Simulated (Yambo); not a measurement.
System: zincblende AlAs, space group F-43m (No. 216), 2 atoms in the primitive cell; cubic a = 5.661 Å. Starting point: LDA, PseudoDojo 0.4.1 SR LDA standard, no spin polarisation, no spin-orbit coupling, 4×4×4 k mesh, 1088 eV cutoff, fixed occupations (Yambo 5.3.0). Many-body step: HF with cutoff of exchange and Vxc 80 Ry.

In LDA the smallest gap over these k points is 1.35 eV, with direct gaps of 1.84 eV at Γ, 2.83 eV at L and 3.52 eV at X.

### What does HF give?

Over the k points that were corrected, the smallest gap goes from 1.35 eV in LDA (Γ to X) to 7.72 eV in HF (Γ to X), a change of +6.37 eV (+470 %). Counted from the valence top, the lowest empty level moves by +6.58 eV at Γ, +6.54 eV at L and +6.37 eV at X; over the 8 points that were corrected the shifts run from +6.37 to +6.85 eV: a spread of 0.48 eV on a mean of 6.60 eV, so one scissor shift describes them only roughly. The top filled level also moves against the valence top, by −0.65 eV at X. Down to 5.6 eV under the top, the filled levels drop by about 0.33 eV more for each eV of depth, so the valence band is stretched by about 33 %.

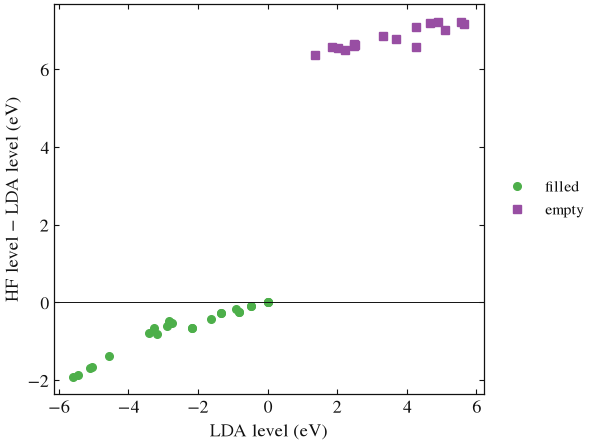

Change of each level from LDA to HF against its LDA energy, both sets counted from their own valence top.

```
k point  LDA direct gap (eV)  HF direct gap (eV)
      Γ                 1.84                8.42
      L                 2.83                9.61
      X                 3.52               10.54
```

Hartree-Fock has no screening and overstates gaps by far. The k mesh is coarse (spacing up to 0.48 Å⁻¹), so the values aren't converged. The potentials hold a filled d shell without the s and p states of that shell, which can shift GW and Hartree-Fock gaps by tenths of an eV. Spin-orbit coupling is left out, which matters for As.

Cost: the Yambo run behind this (2 atoms in its input) took 5 s on one thread of Arm Neoverse V1. The host was shared, so the time is rough. The ground-state run before it isn't counted.
